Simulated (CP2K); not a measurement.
# Sn2Pt (Fm-3m) in CP2K: equation of state, part 2 of 2

CP2K 2026.2. The steps go on from the part before.

## 6. Single point, PBE, 22.99 Å³/atom (volume scaled by 1.04)

Contents of sn2pt_eos.inp:

```
&GLOBAL
  PROJECT sn2pt_eos
  RUN_TYPE ENERGY_FORCE
  PRINT_LEVEL LOW
&END GLOBAL
&FORCE_EVAL
  METHOD QS
  STRESS_TENSOR ANALYTICAL
  &DFT
    BASIS_SET_FILE_NAME BASIS_MOLOPT_UZH
    POTENTIAL_FILE_NAME POTENTIAL_UZH
    WFN_RESTART_FILE_NAME previous-RESTART.kp
    &MGRID
      CUTOFF 450
      REL_CUTOFF 60
      NGRIDS 4
    &END MGRID
    &QS
      METHOD GPW
      EPS_DEFAULT 1.0E-10
    &END QS
    &KPOINTS
      SCHEME MONKHORST-PACK 7 7 7
      GAMMA_CENTERED T
      SYMMETRY T
      SYMMETRY_BACKEND SPGLIB
    &END KPOINTS
    &SCF
      SCF_GUESS RESTART
      EPS_SCF 1.0E-6
      MAX_SCF 100
      ADDED_MOS 15
      CHOLESKY OFF
      EPS_EIGVAL 1.0E-7
      &DIAGONALIZATION ON
        ALGORITHM STANDARD
      &END DIAGONALIZATION
      &MIXING ON
        METHOD BROYDEN_MIXING
        ALPHA 0.4
        BETA 1.5
        NBUFFER 8
      &END MIXING
      &SMEAR ON
        METHOD FERMI_DIRAC
        ELECTRONIC_TEMPERATURE [K] 580.226
      &END SMEAR
    &END SCF
    &XC
      &XC_FUNCTIONAL PBE
      &END XC_FUNCTIONAL
    &END XC
    &PRINT
      &KPOINTS ON
      &END KPOINTS
      &MULLIKEN ON
      &END MULLIKEN
      &MO ON
        ENERGIES T
        OCCUPATION_NUMBERS T
        &EACH
          QS_SCF 0
        &END EACH
        ADD_LAST NUMERIC
      &END MO
    &END PRINT
  &END DFT
  &SUBSYS
    &CELL
      A 4.6029463602 0.0000000000 0.0000000000
      B 2.3014731802 3.9862684802 0.0000000000
      C 2.3014731802 1.3287561601 3.7582899653
      PERIODIC XYZ
    &END CELL
    &COORD
      Pt  0.0000000000 0.0000000000 0.0000000000
      Sn  6.9044195404 3.9862684802 2.8187174740
      Sn  2.3014731801 1.3287561601 0.9395724913
    &END COORD
    &KIND Pt
      BASIS_SET TZVP-MOLOPT-PBE-GTH-q18
      POTENTIAL GTH-PBE-q18
    &END KIND
    &KIND Sn
      BASIS_SET TZVP-MOLOPT-PBE-GTH-q4
      POTENTIAL GTH-PBE-q4
    &END KIND
    &PRINT
      &ATOMIC_COORDINATES ON
      &END ATOMIC_COORDINATES
      &CELL ON
      &END CELL
    &END PRINT
  &END SUBSYS
  &PRINT
    &FORCES ON
    &END FORCES
    &STRESS_TENSOR ON
    &END STRESS_TENSOR
  &END PRINT
&END FORCE_EVAL
```

Potentials or basis: POTENTIAL_UZH Pt GTH-PBE-q18, Sn GTH-PBE-q4; TZVP-MOLOPT-PBE-GTH basis.

Command:

```
OMP_NUM_THREADS=1 cp2k.psmp -i sn2pt_eos.inp -o sn2pt_eos.out
```

It converged, with:

```yaml
Free_energy: -3462.1583 eV
Pressure: 3.6 GPa
Band_gap_on_the_k_mesh: none (metal or under the smearing width)
Mulliken_charges: Pt -0.67; Sn +0.33 e
```

Caveat: Mulliken charges move with the basis; the basis of atomic orbitals isn't converged, which shifts pressures, moduli and gaps.

## 7. Single point, PBE, 20.78 Å³/atom (volume scaled by 0.94)

sn2pt_eos.inp: that of step 6 with these lines changed.

```diff
@@ -69,5 +69,5 @@
     &CELL
-      A 4.6029463602 0.0000000000 0.0000000000
-      B 2.3014731802 3.9862684802 0.0000000000
-      C 2.3014731802 1.3287561601 3.7582899653
+      A 4.4504174729 0.0000000000 0.0000000000
+      B 2.2252087365 3.8541745890 0.0000000000
+      C 2.2252087365 1.2847248630 3.6337506503
       PERIODIC XYZ
@@ -76,4 +76,4 @@
       Pt  0.0000000000 0.0000000000 0.0000000000
-      Sn  6.9044195404 3.9862684802 2.8187174740
-      Sn  2.3014731801 1.3287561601 0.9395724913
+      Sn  6.6756262094 3.8541745890 2.7253129877
+      Sn  2.2252087365 1.2847248630 0.9084376626
     &END COORD
```

Potentials or basis: POTENTIAL_UZH Pt GTH-PBE-q18, Sn GTH-PBE-q4; TZVP-MOLOPT-PBE-GTH basis.

Command:

```
OMP_NUM_THREADS=1 cp2k.psmp -i sn2pt_eos.inp -o sn2pt_eos.out
```

sn2pt_eos.out:

```text

 CP2K| version string:                                       CP2K version 2026.2
 CP2K| Input file name                                             sn2pt_eos.inp

 GLOBAL| Force Environment number                                              1
 GLOBAL| Basis set file name                                    BASIS_MOLOPT_UZH
 GLOBAL| Potential file name                                       POTENTIAL_UZH
 GLOBAL| MM Potential file name                                     MM_POTENTIAL
 GLOBAL| Coordinate file name                                      __STD_INPUT__
 GLOBAL| Method name                                                        CP2K
 GLOBAL| Project name                                                  sn2pt_eos
 GLOBAL| Run type                                                   ENERGY_FORCE
 GLOBAL| FFT library                                                       FFTW3
[... 8 lines left out ...]
 GLOBAL| CPU model name                                                  UNKNOWN

 CELL| Volume [angstrom^3]:                                            62.328584
 CELL| Vector a [angstrom]:       4.450     0.000     0.000   |a| =     4.450417
 CELL| Vector b [angstrom]:       2.225     3.854     0.000   |b| =     4.450417
 CELL| Vector c [angstrom]:       2.225     1.285     3.634   |c| =     4.450417
 CELL| Angle (b,c), alpha [degree]:                                    60.000000
 CELL| Angle (a,c), beta  [degree]:                                    60.000000
 CELL| Angle (a,b), gamma [degree]:                                    60.000000
 CELL| Numerically orthorhombic:                                              NO
 CELL| Periodicity                                                           XYZ

 CELL_REF| Volume [angstrom^3]:                                        62.328584
 CELL_REF| Vector a [angstrom     4.450     0.000     0.000   |a| =     4.450417
 CELL_REF| Vector b [angstrom     2.225     3.854     0.000   |b| =     4.450417
 CELL_REF| Vector c [angstrom     2.225     1.285     3.634   |c| =     4.450417
 CELL_REF| Angle (b,c), alpha [degree]:                                60.000000
 CELL_REF| Angle (a,c), beta  [degree]:                                60.000000
 CELL_REF| Angle (a,b), gamma [degree]:                                60.000000
 CELL_REF| Numerically orthorhombic:                                          NO
 CELL_REF| Periodicity                                                       XYZ
[... 9 lines left out ...]
 TOTAL NUMBERS AND MAXIMUM NUMBERS

  Total number of            - Atomic kinds:                                   2
                             - Atoms:                                          3
                             - Shell sets:                                     3
                             - Shells:                                        25
[... 106 lines left out ...]
  Total charge density g-space grids:           0.0000000710

  Overlap energy of the core charge distribution:               0.00000000605959
  Self energy of the core charge distribution:               -197.63104578527495
  Core Hamiltonian energy:                                     44.08137094791225
  Hartree energy:                                              40.29838679529671
  Exchange-correlation energy:                                -13.96507190266563
  Electronic entropic energy:                                  -0.00043484530238
  Fermi energy:                                                 0.34273501347885

  Total energy:                                              -127.21679478400102
  Total energy (extrapolated to T->0):                       -127.21657736134983

 MO| EIGENVALUES AND OCCUPATION NUMBERS FOR K POINT 1
 MO|
 MO|  Index      Eigenvalue [a.u.]        Eigenvalue [eV]             Occupation
 MO|      1              -3.298370             -89.753210               2.000000
 MO|      2              -1.634820             -44.485713               2.000000
 MO|      3              -1.634671             -44.481667               2.000000
 MO|      4              -1.634671             -44.481667               2.000000
 MO|      5              -0.042413              -1.154104               2.000000
 MO|      6               0.022206               0.604243               2.000000
[... 469 lines left out ...]
 MO|     27               0.946303              25.750226               0.000000
 MO|     28               1.218327              33.152366               0.000000
 MO| Sum:                                                              24.518896
 MO| E(Fermi):            0.342735 a.u.          9.326294 eV

 [... the levels of further k-points ...]

 !-----------------------------------------------------------------------------!
                     Mulliken Population Analysis

 #  Atom  Element  Kind  Atomic population                           Net charge
       1     Pt       1         18.652090                             -0.652090
       2     Sn       2          3.673955                              0.326045
       3     Sn       2          3.673955                              0.326045
 # Total charge                             26.000000                 -0.000000

 !-----------------------------------------------------------------------------!

 ENERGY| Total FORCE_EVAL ( QS ) energy [hartree]           -127.216795147466996

 FORCES| Atomic forces [hartree/bohr]
 FORCES|   Atom     x               y               z               |f|
 FORCES|      1 -3.55126915E-10 -1.09986374E-11 -1.93131629E-09   1.96372572E-09
 FORCES|      2 -1.02282294E-09 -1.18982090E-09  4.87793470E-10   1.64310164E-09
 FORCES|      3  1.37862233E-09  1.20103620E-09  1.44359060E-09   2.32960110E-09
 FORCES| Sum     6.72471035E-13  2.16661890E-13  6.77781635E-14
 FORCES| Total atomic force                                       7.09755977E-13

 STRESS| Analytical stress tensor [bar]
 STRESS|                        x                   y                   z
 STRESS|      x        1.75748891705E+05   9.95490873108E-03   8.04122135613E-03
 STRESS|      y        9.95490873108E-03   1.75748867518E+05  -2.34669859513E-03
 STRESS|      z        8.04122135613E-03  -2.34669859513E-03   1.75748875855E+05
 STRESS| 1/3 Trace                                             1.75748878359E+05
 STRESS| Determinant                                           5.42847304913E+15

 STRESS| Eigenvectors and eigenvalues of the analytical stress tensor [bar]
 STRESS|                        1                   2                   3
 STRESS| Eigenvalues   1.75748862004E+05   1.75748875601E+05   1.75748897473E+05
 STRESS|      x          -0.383328454252     -0.159446134320      0.909745143659
 STRESS|      y           0.847908807240     -0.451296167361      0.278176965132
 STRESS|      z           0.366210254862      0.878014065705      0.308190443815
```

Results:

* Free energy: -3461.7450 eV
* Pressure: 17.6 GPa
* Band gap on the k mesh: none (metal or under the smearing width)
* Mulliken charges: Pt -0.65; Sn +0.33 e

Caveat: Mulliken charges move with the basis; the basis of atomic orbitals isn't converged, which shifts pressures, moduli and gaps.

## 8. Single point, PBE, 23.43 Å³/atom (volume scaled by 1.06)

sn2pt_eos.inp: that of step 7 with these lines changed.

```diff
@@ -69,5 +69,5 @@
     &CELL
-      A 4.4504174729 0.0000000000 0.0000000000
-      B 2.2252087365 3.8541745890 0.0000000000
-      C 2.2252087365 1.2847248630 3.6337506503
+      A 4.6322652804 0.0000000000 0.0000000000
+      B 2.3161326402 4.0116594099 0.0000000000
+      C 2.3161326402 1.3372198033 3.7822287634
       PERIODIC XYZ
@@ -76,4 +76,4 @@
       Pt  0.0000000000 0.0000000000 0.0000000000
-      Sn  6.6756262094 3.8541745890 2.7253129877
-      Sn  2.2252087365 1.2847248630 0.9084376626
+      Sn  6.9483979206 4.0116594099 2.8366715726
+      Sn  2.3161326402 1.3372198033 0.9455571909
     &END COORD
```

Command:

```
OMP_NUM_THREADS=1 cp2k.psmp -i sn2pt_eos.inp -o sn2pt_eos.out
```

Results (log left out):

```yaml
Free_energy: -3462.1796 eV
Pressure: 1.6 GPa
Band_gap_on_the_k_mesh: none (metal or under the smearing width)
Mulliken_charges: Pt -0.67; Sn +0.33 e
```

Caveat: Mulliken charges move with the basis; the basis of atomic orbitals isn't converged, which shifts pressures, moduli and gaps.

## 9. Equation of state, PBE

Potentials or basis: POTENTIAL_UZH Pt GTH-PBE-q18, Sn GTH-PBE-q4; TZVP-MOLOPT-PBE-GTH basis.

No new run: the results of the series are fitted here.

Results:

- Equilibrium volume: 23.81 Å³/atom (rough: see the caveat)
- Bulk modulus: 95 GPa (rough)

Energy against volume, from the lowest point:
```csv
volume (Å³/atom),energy (meV/atom)
20.776,144.86
21.218,101.15
21.660,66.35
22.102,39.59
22.544,20.09
22.986,7.12
23.428,0.00
```

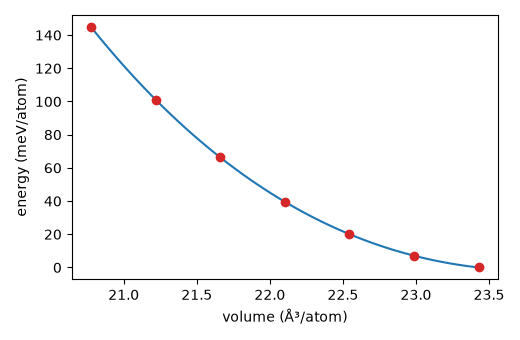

E(V) and its fit.

Caveat: the fit and the printed pressures may not fully agree, or the minimum may lie at the end of the range; the basis of atomic orbitals isn't converged, which shifts pressures, moduli and gaps.
